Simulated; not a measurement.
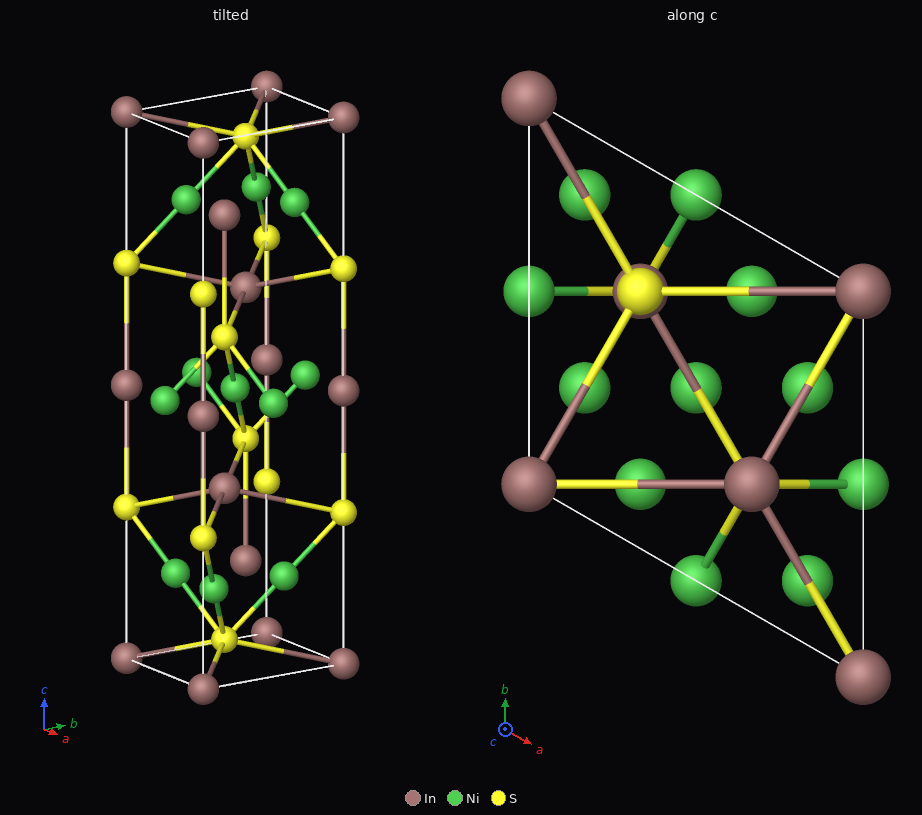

The image is a ball-and-stick drawing of a crystal, viewed slightly off an axis and along the c axis. The box is the conventional unit cell; atoms on or close to its faces, edges and corners are drawn wherever they repeat.

Find the formula by counting the atoms in the cell.

In2Ni3S2. The cell holds 6 In, 9 Ni, 6 S, counting shared atoms by their share.

State the lattice type.

Rhombohedral (trigonal R) lattice; the crystal system is trigonal.

Source of the structure: a structure listed in the Materials Project. Atoms and cell were optimised with the program, DFT r2SCAN, scalar-relativistic, plane waves, PAW.

Time and hardware: a run of the r2SCAN cell relaxation behind this needed 24 min (wall time) on 2 threads of Arm Neoverse V1. Shared host; development build.
